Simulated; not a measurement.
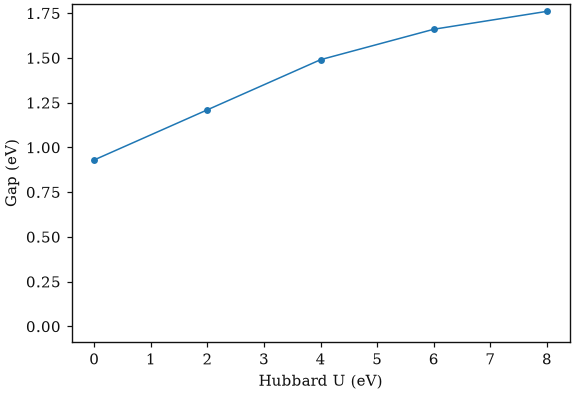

Band gap on the k mesh against U.

System: Cu₃N, space group Pm-3m (No. 221), 4 atoms in the cell; cubic a = 3.807 Å. A Hubbard U on Cu d is varied. Computed with an electronic-structure code: PBEsol, all-electron LAPW, no spin polarisation, no spin-orbit coupling, 7×7×7 k mesh in the self-consistent step, Fermi-Dirac smearing of 0.05 eV.

### What does U do to the gap?

The gap goes from 0.93 eV at U = 0 eV to 1.76 eV at U = 8 eV. For each eV of U it grows by 0.14 eV at first and by 0.05 eV at the end.

```
U (eV)  gap (eV)
     0      0.93
     2      1.21
     4      1.49
     6      1.66
     8      1.76
```

An odd mesh through Γ misses points on the zone boundary, where band edges often lie. U is the effective U less J, on atomic orbitals that reach past the spheres. LDA, GGA and most meta-GGA functionals understate gaps. The size of a U depends on the program's projectors, so values don't carry over to other programs.

Cost: 5 timed runs behind this (inputs of 4 atoms) took 12 to 15 s of wall time each (median 15 s), on 2 threads of Arm Neoverse V2. The hosts were shared, so the times are rough. The program was a development build.
